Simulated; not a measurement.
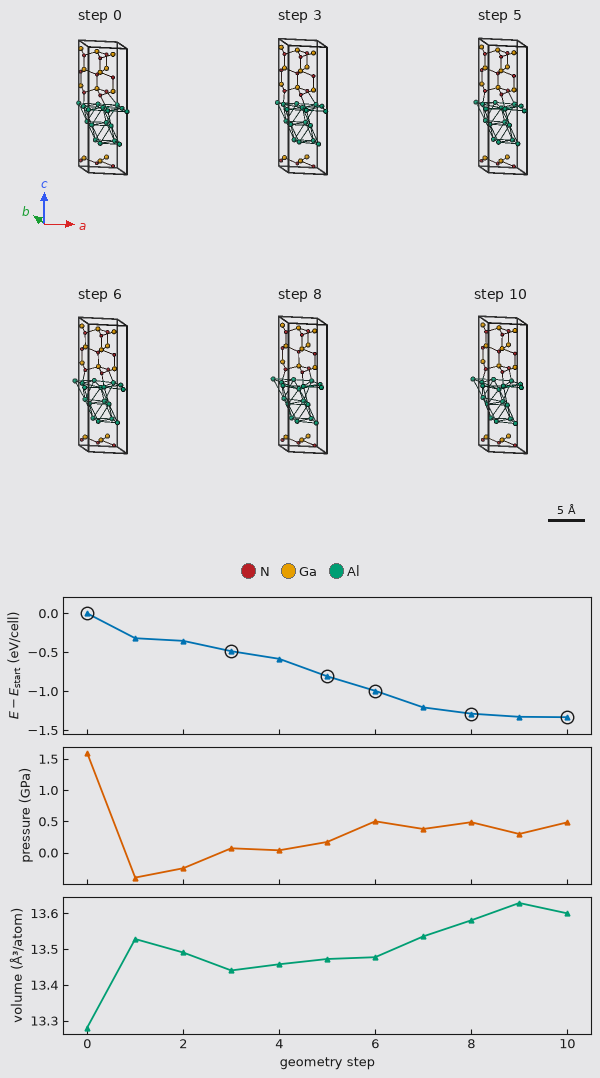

Frames of a relaxation of an interface cell of composition AlGaN, marked on the history of the run. The picture is a ball-and-stick view of the cell of the calculation (origin shifted), seen slightly off an axis.

Case: film shifted by (0.5, 0.5) in the plane.

The calculation used DFT PBE, scalar-relativistic, plane waves, PAW. (plane-wave cutoff 420 eV; k-point mesh 9 × 9 × 2; occupations gaussian; smearing width 0.1 eV; no spin polarisation; cell relaxed at fixed a, b, gamma, alpha, beta; force threshold 0.02 eV/Å; at most 70 steps)

> Describe the path.

The run was cut off at its time limit before it had confirmed the relaxation, so the last structure need not be the relaxed one. An Al atom moves most relative to the cell: 0.85 Å along [−3 0 −1]. Largest moves by element: Al 0.85 Å, N 0.35 Å, Ga 0.34 Å. The volume changes by +2.4 %, with a = b unchanged at 5.574 Å, c 17.767 → 18.193 Å (+2.4 %). Among the contacts that change: Al–N 2.522 → 1.968 Å, Al–N 2.491 → 1.967 Å, Al–Al 2.787 → 3.243 Å, Al–Al 2.870 → 3.164 Å. Among the angles between lasting bonds that change: Al–Al–Al 180.0° → 156.2°, Al–Al–Al 120.0° → 143.6°, Al–Al–Al 180.0° → 156.7°. Over 10 geometry steps the energy falls by 1.332 eV per cell of the calculation. Largest force component: 0.82 eV/Å at the start, 0.092 eV/Å at the end. Pressure: 1.60 GPa at the start and 0.49 GPa at the end. The run took 54 min on 8 threads of Intel(R) Xeon(R) Processor @ 2.50GHz (Skylake/Cascade Lake) (shared host), peak memory 6.3 GiB. From step 0 to 3: an Al atom moves most (0.25 Å), volume +1.2 %, energy −0.485 eV per cell of the calculation. From step 3 to 5: an Al atom moves most (0.28 Å), volume +0.2 %, energy −0.322 eV per cell of the calculation. From step 5 to 6: an Al atom moves most (0.20 Å), energy −0.186 eV per cell of the calculation. From step 6 to 8: an Al atom moves most (0.39 Å), volume +0.8 %, energy −0.293 eV per cell of the calculation. From step 8 to 10: an Al atom moves most (0.21 Å), volume +0.1 %, energy −45.4 meV per cell of the calculation.
